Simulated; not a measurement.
# Si: geometry relaxation (part 1 of 3)

Si (slab, 15 atoms in the cell), computed with DFT PBE, scalar-relativistic, plane waves, PAW, no spin polarisation.

The structure derives from an entry of the Crystallography Open Database. The input holds or restrains some coordinates. It belongs to a series of runs on one base structure; here: Si vacancy, atoms relaxed.

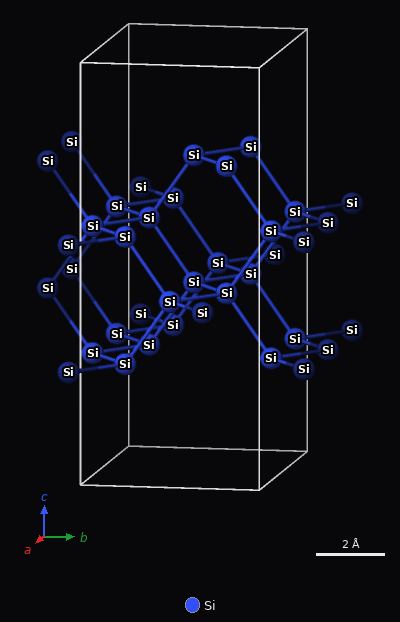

**Figure 1.** The starting structure (ball-and-stick view of the cell of the calculation, with the vacuum cut short, seen slightly off an axis; neighbours outside the cell are drawn fainter). An atom can appear more than once, as a periodic image. Near neighbours in the periodic cell (some may lie outside the picture): Si has 3 Si at 2.35 Å; Si has 4 Si at 2.35 Å; Si has 2 Si at 2.35 Å.

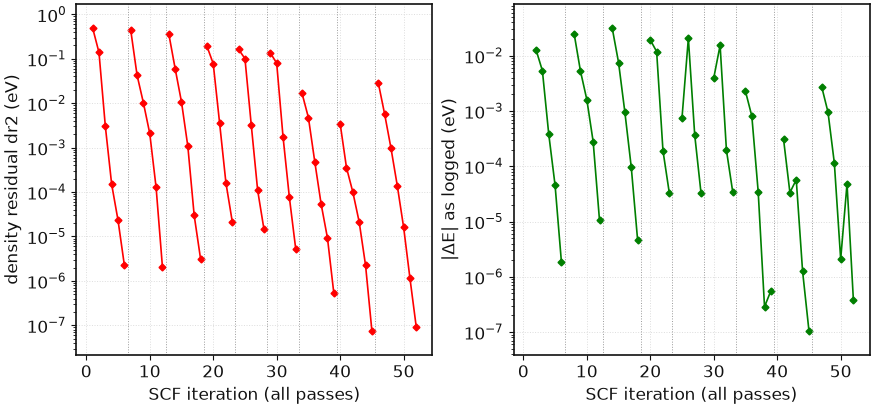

**Figure 2.** Convergence of the self-consistent field: density residual dr2 and size of the energy change against the SCF iteration. The dotted lines part the SCF passes of the relaxation: geometry steps, rejected trials and re-solves on a re-selected basis. The 9 passes take 5 to 7 iterations each, 52 in all.

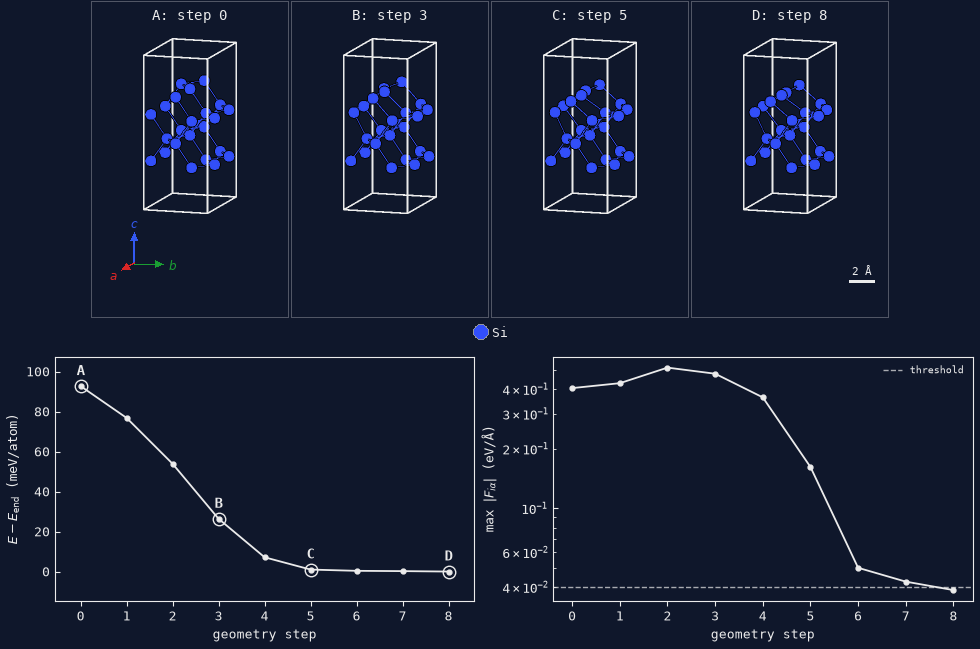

**Figure 3.** Frames of the restrained relaxation (ball-and-stick view of the cell of the calculation, with the vacuum cut short (origin shifted), seen slightly off an axis) above the curves, on which the letters mark them (the first geometry is step 0 here and step 1 in the log).

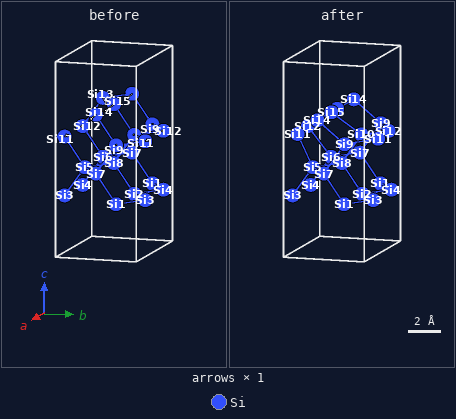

**Figure 4.** Before (left) and after (right) the restrained relaxation, at one scale (ball-and-stick view of the cell of the calculation, with the vacuum cut short (origin shifted), seen slightly off an axis). The white arrows give the displacements, at true length. The energy falls by 92.7 meV per atom in 8 geometry steps. Largest force component left free by the constraints: 0.41 eV/Å at the start, 0.039 eV/Å at the end. The largest moves, 0.87 Å, are those of Si14 and Si15. The cell doesn't change. Distances before and after: Si10–Si11 2.352 → 2.465 Å, Si6–Si12 2.352 → 2.455 Å, Si13–Si14 2.352 → 2.411 Å, Si10–Si15 2.352 → 2.398 Å. Among the angles that change: Si14–Si13–Si15 109.5° → 160.1°, Si6–Si12–Si13 109.5° → 83.1°, Si10–Si15–Si13 109.5° → 86.3°. (Atoms are counted from 1 in the order of the input.)

These pictures come from the run below.

## The input
```yaml
crystal:
  lattice:
    - [7.680509, 0.0, 0.0]
    - [0.0, 5.43094, 0.0]
    - [0.0, 0.0, 23.7603818893]
  atoms:
    - { symbol: Si, position: [0.25, 0.0, 0.3787817907] }
    - { symbol: Si, position: [0.75, 0.0, 0.3787817907] }
    - { symbol: Si, position: [0.0, 0.25, 0.3787817907] }
    - { symbol: Si, position: [0.5, 0.25, 0.3787817907] }
    - { symbol: Si, position: [0.0, 0.5, 0.4595939302] }
    - { symbol: Si, position: [0.5, 0.5, 0.4595939302] }
    - { symbol: Si, position: [0.25, 0.75, 0.4595939302] }
    - { symbol: Si, position: [0.75, 0.75, 0.4595939302] }
    - { symbol: Si, position: [0.25, 0.0, 0.5404060698] }
    - { symbol: Si, position: [0.75, 0.0, 0.5404060698] }
    - { symbol: Si, position: [0.0, 0.25, 0.5404060698] }
    - { symbol: Si, position: [0.5, 0.25, 0.5404060698] }
    - { symbol: Si, position: [0.5, 0.5, 0.6212182093] }
    - { symbol: Si, position: [0.25, 0.75, 0.6212182093] }
    - { symbol: Si, position: [0.75, 0.75, 0.6212182093] }
basis:
  ecutwfc: 420.0
  fft_grid_basis: typed
kpoints:
  mp_grid: { grid: [4, 5, 1] }
hamiltonian:
  xc: pbe
  pseudopotentials: { kind: paw }
scf:
  occupations: { method: gaussian, width: 0.1 }
output:
  forces: true
  eigenvalues: true
efield:
  axis: 3
  dipole_correction: true
  ramp_width: 0.04
relax:
  adjacent_minimum: "off"
  f_tol: 0.04
  max_steps: 40
  constraints: [{ sites: [0, 1, 2, 3, 4, 5, 6, 7] }]
```

Launched with:
```bash
dft run input.yaml --threads 2 --pin off --max-ram 4423MiB --backend cpu --events-out ev --progress --plain --runs-dir out
```

## What the program printed
```
Engine: dft, x86_64-unknown-linux-gnu
Pseudopotentials: kind: paw
Pseudopotential: Si, paw, valence charge 4, recommended cutoff 420 eV (normal), Si.paw
Functional definition: PBE
  parameter kappa = 0.804
  parameter beta = 0.06672455060314922
  exchange = pbe_x(kappa = kappa, mu = beta*pi^2/3)
  correlation = pbe_c(beta = beta)
Crystal: 15 atoms, lattice volume = 991.102 Å³
Basis set: ecut = 420 eV, 19377 PW (Γ), exchange–correlation on 108×80×320 points (8 copies of the dense FFT grid, shifted against one another)
Bands: 45, of which v1, the nominal top of the filled ones, is band 30 counted from 1 (29 counted from 0)
Symmetry: 2 space group operations
Space group: Pm (ITA 6), of the structure as read, at distance tolerance 1.0e-4 Å
k-points: 9 of 20 (time reversal used)
Non-local potential: Si, projectors of the file, l = 0: 2, l = 1: 2, l = 2: 2
PAW form: soft (Blöchl's): semilocal exchange-correlation on the pseudo side does not see the compensation charge
PAW one-centre angular grid: Si, 110 points (default); XC on 64 Gauss nodes
Initial density: superposition of atomic densities (neutral atoms: chi_scale 0, normalization atom), corrected by the library's trained network
Initial wavefunctions: pseudopotential atomic-orbital guess
Functional: x = pbe(κ = 0.804, μ = 0.2195149727645171), c = pbe(β = 0.06672455060314922)
SCF iter   1: F=—  HF=-9527.038554 eV  |F-HF|=—  |Δ(HF+E_count)|=         —  Δρ=2.48e-3  dr2=4.95e-1  ethr=1.77e-3  p=0.000 e·Å  D=1.69e-5 V/Å  ΔV_dip=-0.00 eV  dr2_dipole=1.76e-1  V_vac-E_F(+/−)=4.85/4.85 eV  ⟨swp⟩=10.8  Hψ=2679  notcnv=0  defer=5
efield: sawtooth ramp at fractional position 0.9800 (placed from the atoms, in the widest stretch of the axis that holds none; the zero of the levels goes with the place), width 0.0400; the density the first Hamiltonian is built on has a dipole p = 0.000 e·Å; the dipole correction subtracts the counter field D = 1.69e-5 V/Å, which shifts the + side's vacuum level by -0.00 eV against the − side's; the planar-averaged density in the ramp window peaks in size at 1.3e-6 e/Å³
preconditioner: auto → LDOS  [metal: Δε(μ)=0.090 eV  Ē_g=6.914 eV  σ=0.100 eV  W_gap=0.47  n_scr=86 (ndim 8)  ℏωp=9.1 eV  f_vac=0.576  D(μ)=7.36/eV (n_scr^D=24)  β→1.0]
SCF iter   2: F=—  HF=-9527.025734 eV  |F-HF|=—  |Δ(HF+E_count)|=   1.28e-2  Δρ=1.18e-3  dr2=1.39e-1  ethr=8.25e-4  p=-0.037 e·Å  D=-6.82e-3 V/Å  ΔV_dip=0.16 eV  dr2_dipole=5.11e-2  V_vac-E_F(+/−)=4.96/4.80 eV  ⟨swp⟩=1.2  Hψ=482  notcnv=0  defer=33
SCF iter   3: F=—  HF=-9527.020377 eV  |F-HF|=—  |Δ(HF+E_count)|=   5.36e-3  Δρ=2.38e-4  dr2=3.04e-3  ethr=2.32e-4  p=-0.024 e·Å  D=-4.37e-3 V/Å  ΔV_dip=0.10 eV  dr2_dipole=1.00e-3  V_vac-E_F(+/−)=4.92/4.81 eV  ⟨swp⟩=1.0  Hψ=342  notcnv=0  defer=33
SCF iter   4: F=—  HF=-9527.020759 eV  |F-HF|=—  |Δ(HF+E_count)|=   3.82e-4  Δρ=7.68e-5  dr2=1.49e-4  ethr=5.07e-6  p=-0.027 e·Å  D=-4.99e-3 V/Å  ΔV_dip=0.12 eV  dr2_dipole=4.44e-6  V_vac-E_F(+/−)=4.92/4.80 eV  ⟨swp⟩=2.7  Hψ=613  notcnv=0  defer=32
iter 5 did not close the SCF: its close was put off for the readings that it lacked (scf_convergence_deferred on its scf_iter line)
SCF iter   5: F=-9527.020796 eV  HF=-9527.020805 eV  |F-HF|=8.36e-6  |Δ(HF+E_count)|=   4.52e-5  Δρ=2.73e-5  dr2=2.32e-5  ethr=2.48e-7  p=-0.028 e·Å  D=-5.11e-3 V/Å  ΔV_dip=0.12 eV  dr2_dipole=1.47e-8  V_vac-E_F(+/−)=4.92/4.80 eV  ⟨swp⟩=2.2  Hψ=599  notcnv=0  defer=31
SCF iter   6: F=-9527.020806 eV  HF=-9527.020806 eV  |F-HF|=8.47e-8  |Δ(HF+E_count)|=   1.84e-6  Δρ=9.87e-6  dr2=2.26e-6  ethr=3.87e-8  p=-0.028 e·Å  D=-5.19e-3 V/Å  ΔV_dip=0.12 eV  dr2_dipole=5.82e-9  V_vac-E_F(+/−)=4.92/4.80 eV  ⟨swp⟩=16.9  Hψ=2662  notcnv=0
SCF 1 converged in 6 iterations: F = -9527.020806 eV  dr2 = 2.26e-6
  greatest PAW one-centre occupation: 0.703 electrons in one spin orbital (limit 2), on the Si atom at site 14 (counted from 0), in its partial waves of l = 0
relax step   1: F+E_penalty+E_count = -9527.02080644 eV  Δ(F+E_penalty+E_count) = +0.000e0 eV  max|allowed force component| = 4.054e-1 eV/Å  Δτ_max = 0.0000 Å  (6 SCF iters, dr2 threshold 4.00e-5 eV, accepted)
Initial density: handed on by an earlier stage of this run
Initial wavefunctions: those handed on with the density
iter 1 solved again at ethr=9.03e-4 eV; its pass at ethr=3.10e-3 eV (dr2=5.42e-1 eV) is discarded
SCF iter   1: F=—  HF=-9527.291479 eV  |F-HF|=—  |Δ(HF+E_count)|=         —  Δρ=3.00e-3  dr2=4.46e-1  ethr=9.03e-4  p=-0.028 e·Å  D=-5.19e-3 V/Å  ΔV_dip=0.12 eV  dr2_dipole=1.34e-1  V_vac-E_F(+/−)=4.88/4.76 eV  ⟨swp⟩=1.4  Hψ=1535  notcnv=0  defer=58
efield: sawtooth ramp at fractional position 0.9800 (handed on by an earlier solve), width 0.0400; the density the first Hamiltonian is built on has a dipole p = -0.028 e·Å; the dipole correction subtracts the counter field D = -5.19e-3 V/Å, which shifts the + side's vacuum level by +0.12 eV against the − side's; the planar-averaged density in the ramp window peaks in size at 6.3e-8 e/Å³
preconditioner: auto → LDOS  [metal: Δε(μ)=0.000 eV  Ē_g=6.919 eV  σ=0.100 eV  W_gap=0.00  n_scr=86 (ndim 8)  ℏωp=9.1 eV  f_vac=0.580  D(μ)=10.96/eV (n_scr^D=42)  β→1.0]
SCF iter   2: F=—  HF=-9527.266385 eV  |F-HF|=—  |Δ(HF+E_count)|=   2.51e-2  Δρ=1.39e-3  dr2=4.29e-2  ethr=7.43e-4  p=0.005 e·Å  D=8.28e-4 V/Å  ΔV_dip=-0.02 eV  dr2_dipole=1.18e-3  V_vac-E_F(+/−)=4.77/4.79 eV  ⟨swp⟩=3.0  Hψ=493  notcnv=0  defer=58
SCF iter   3: F=—  HF=-9527.261116 eV  |F-HF|=—  |Δ(HF+E_count)|=   5.27e-3  Δρ=5.83e-4  dr2=1.02e-2  ethr=7.15e-5  p=0.001 e·Å  D=2.71e-4 V/Å  ΔV_dip=-0.01 eV  dr2_dipole=2.45e-4  V_vac-E_F(+/−)=4.79/4.80 eV  ⟨swp⟩=2.0  Hψ=579  notcnv=0  defer=58
SCF iter   4: F=—  HF=-9527.259507 eV  |F-HF|=—  |Δ(HF+E_count)|=   1.61e-3  Δρ=2.58e-4  dr2=2.09e-3  ethr=1.71e-5  p=0.003 e·Å  D=6.16e-4 V/Å  ΔV_dip=-0.01 eV  dr2_dipole=1.93e-4  V_vac-E_F(+/−)=4.78/4.80 eV  ⟨swp⟩=2.0  Hψ=544  notcnv=0  defer=58
SCF iter   5: F=—  HF=-9527.259228 eV  |F-HF|=—  |Δ(HF+E_count)|=   2.79e-4  Δρ=5.82e-5  dr2=1.27e-4  ethr=3.48e-6  p=0.005 e·Å  D=9.40e-4 V/Å  ΔV_dip=-0.02 eV  dr2_dipole=7.17e-6  V_vac-E_F(+/−)=4.78/4.80 eV  ⟨swp⟩=2.7  Hψ=561  notcnv=0  defer=58
SCF iter   6: F=-9527.259217 eV  HF=-9527.259217 eV  |F-HF|=1.14e-7  |Δ(HF+E_count)|=   1.05e-5  Δρ=9.21e-6  dr2=2.05e-6  ethr=1.71e-8  p=0.006 e·Å  D=1.03e-3 V/Å  ΔV_dip=-0.02 eV  dr2_dipole=2.38e-7  V_vac-E_F(+/−)=4.78/4.80 eV  ⟨swp⟩=16.1  Hψ=2983  notcnv=0
SCF 2 converged in 6 iterations: F = -9527.259217 eV  dr2 = 2.05e-6
  greatest PAW one-centre occupation: 0.702 electrons in one spin orbital (limit 2), on the Si atom at site 14 (counted from 0), in its partial waves of l = 0
relax step   2: F+E_penalty+E_count = -9527.25921690 eV  Δ(F+E_penalty+E_count) = -2.384e-1 eV  max|allowed force component| = 4.292e-1 eV/Å  Δτ_max = 0.1598 Å  (6 SCF iters, dr2 threshold 1.03e-5 eV, accepted)
iter 1 solved again at ethr=7.98e-4 eV; its pass at ethr=3.10e-3 eV (dr2=4.79e-1 eV) is discarded
SCF iter   1: F=—  HF=-9527.643809 eV  |F-HF|=—  |Δ(HF+E_count)|=         —  Δρ=3.22e-3  dr2=3.65e-1  ethr=7.98e-4  p=0.006 e·Å  D=1.03e-3 V/Å  ΔV_dip=-0.02 eV  dr2_dipole=7.62e-2  V_vac-E_F(+/−)=4.75/4.77 eV  ⟨swp⟩=1.1  Hψ=1594  notcnv=0  defer=54
efield: sawtooth ramp at fractional position 0.9800 (handed on by an earlier solve), width 0.0400; the density the first Hamiltonian is built on has a dipole p = 0.006 e·Å; the dipole correction subtracts the counter field D = 1.03e-3 V/Å, which shifts the + side's vacuum level by -0.02 eV against the − side's; the planar-averaged density in the ramp window peaks in size at 4.5e-8 e/Å³
eigensolver tolerance schedule: the retry pair's looser diagonalisation over-reported the residual by 0.31 of it (diagonalisation noise at 0.12 of the residual, at the tolerance the schedule requests for it); recorded, not acted on — ethr = c·dr2/N_el stays at c = 1.0e-1
preconditioner: auto → LDOS  [metal: Δε(μ)=0.032 eV  Ē_g=6.933 eV  σ=0.100 eV  W_gap=0.17  n_scr=86 (ndim 8)  ℏωp=9.1 eV  f_vac=0.585  D(μ)=10.81/eV (n_scr^D=42)  β→1.0]
SCF iter   2: F=—  HF=-9527.611979 eV  |F-HF|=—  |Δ(HF+E_count)|=   3.18e-2  Δρ=1.61e-3  dr2=6.04e-2  ethr=6.08e-4  p=0.051 e·Å  D=9.29e-3 V/Å  ΔV_dip=-0.22 eV  dr2_dipole=3.77e-3  V_vac-E_F(+/−)=4.57/4.79 eV  ⟨swp⟩=2.9  Hψ=565  notcnv=0  defer=54
SCF iter   3: F=—  HF=-9527.604438 eV  |F-HF|=—  |Δ(HF+E_count)|=   7.54e-3  Δρ=5.02e-4  dr2=1.07e-2  ethr=1.01e-4  p=0.035 e·Å  D=6.42e-3 V/Å  ΔV_dip=-0.15 eV  dr2_dipole=2.29e-3  V_vac-E_F(+/−)=4.64/4.79 eV  ⟨swp⟩=2.0  Hψ=557  notcnv=0  defer=54
SCF iter   4: F=—  HF=-9527.603494 eV  |F-HF|=—  |Δ(HF+E_count)|=   9.43e-4  Δρ=1.73e-4  dr2=1.07e-3  ethr=1.78e-5  p=0.040 e·Å  D=7.34e-3 V/Å  ΔV_dip=-0.17 eV  dr2_dipole=1.42e-4  V_vac-E_F(+/−)=4.62/4.80 eV  ⟨swp⟩=1.3  Hψ=496  notcnv=0  defer=57
SCF iter   5: F=—  HF=-9527.603397 eV  |F-HF|=—  |Δ(HF+E_count)|=   9.71e-5  Δρ=3.48e-5  dr2=2.99e-5  ethr=1.78e-6  p=0.041 e·Å  D=7.57e-3 V/Å  ΔV_dip=-0.18 eV  dr2_dipole=2.15e-6  V_vac-E_F(+/−)=4.62/4.80 eV  ⟨swp⟩=2.4  Hψ=595  notcnv=0  defer=57
SCF iter   6: F=-9527.603401 eV  HF=-9527.603402 eV  |F-HF|=1.24e-6  |Δ(HF+E_count)|=   4.69e-6  Δρ=1.05e-5  dr2=3.18e-6  ethr=1.92e-8  p=0.042 e·Å  D=7.61e-3 V/Å  ΔV_dip=-0.18 eV  dr2_dipole=2.74e-7  V_vac-E_F(+/−)=4.62/4.80 eV  ⟨swp⟩=17.7  Hψ=2771  notcnv=0
SCF 3 converged in 6 iterations: F = -9527.603401 eV  dr2 = 3.18e-6
relax step   3: F+E_penalty+E_count = -9527.60340079 eV  Δ(F+E_penalty+E_count) = -3.442e-1 eV  max|allowed force component| = 5.144e-1 eV/Å  Δτ_max = 0.1945 Å  (6 SCF iters, dr2 threshold 1.15e-5 eV, accepted)
iter 1 solved again at ethr=3.83e-4 eV; its pass at ethr=3.10e-3 eV (dr2=2.30e-1 eV) is discarded
```

The PBE relaxation behind this (15 atoms in its input) took 3.9 min of wall time on 2 threads of Intel Xeon Platinum 8259CL (Skylake/Cascade Lake), with a peak memory of 1.2 GiB. The host was shared, and the program was a development build.
